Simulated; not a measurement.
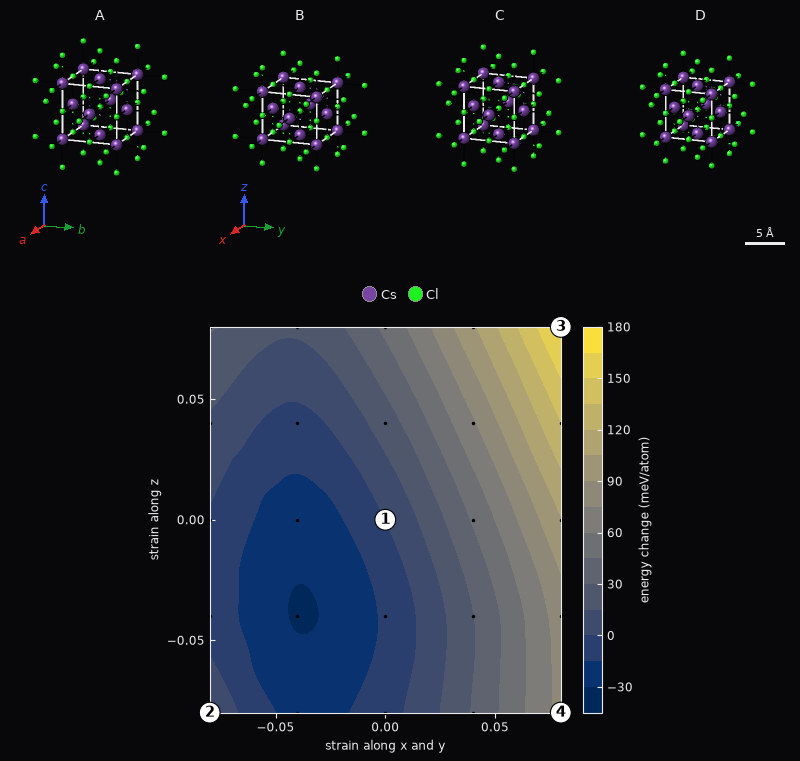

A scan of crystalline CsCl (Fm-3m): the cell is strained equally along x and y and separately along z, with the atoms kept at their fractional coordinates. x, y and z are the Cartesian axes of the input. The map is interpolated between the computed points (dots). The frames are shuffled; each belongs to one numbered point. The picture is a ball-and-stick view of the conventional cell (4 times the calculation's cell), seen slightly off an axis. Lengths and directions refer to the drawn axes.

Computed with DFT LDA, scalar-relativistic, plane waves, PAW. Settings: plane-wave cutoff 420 eV; k-point mesh 6 × 6 × 6; occupations gaussian; smearing width 0.05 eV; no spin polarisation. Energies (free energies at the smearing named) are counted from the cell as listed in its source, which wasn't relaxed.

### Which frame belongs to which numbered point?

Point 1 is frame C, at (0.000, 0.000) and 0.0 meV/atom; 2 is frame D, at (−0.080, −0.080) and 11.6 meV/atom; 3 is frame A, at (0.080, 0.080) and 167.9 meV/atom; 4 is frame B, at (0.080, −0.080) and 79.6 meV/atom. In pairs of (strain along x and y; strain along z): the lowest computed point lies at (−0.040, −0.040) (−30.9 meV/atom), the highest at (0.080, 0.080) (167.9 meV/atom). The valley is tilted: raising the in-plane strain is made harder by raising the strain along z (cross term 0.24 of the geometric mean of the two curvatures). Over the ranges scanned the energy rises more along the first axis, the in-plane strain. The pressure runs from −2.7 GPa at (0.080, 0.080) to 3.4 GPa at (−0.080, −0.080).

Time and hardware: 25 of the runs behind this (LDA single point; inputs of 2 atoms) took 1.1 to 2.8 s of wall time each (median 1.9 s), on one thread of Arm Neoverse N1 or Arm Neoverse V2. Launch command: `dft run input.yaml --threads 1 --pin off --max-ram 2560MiB --backend cpu --events-out ev --progress --plain --runs-dir out`. The hosts were shared, and the program was a development build.
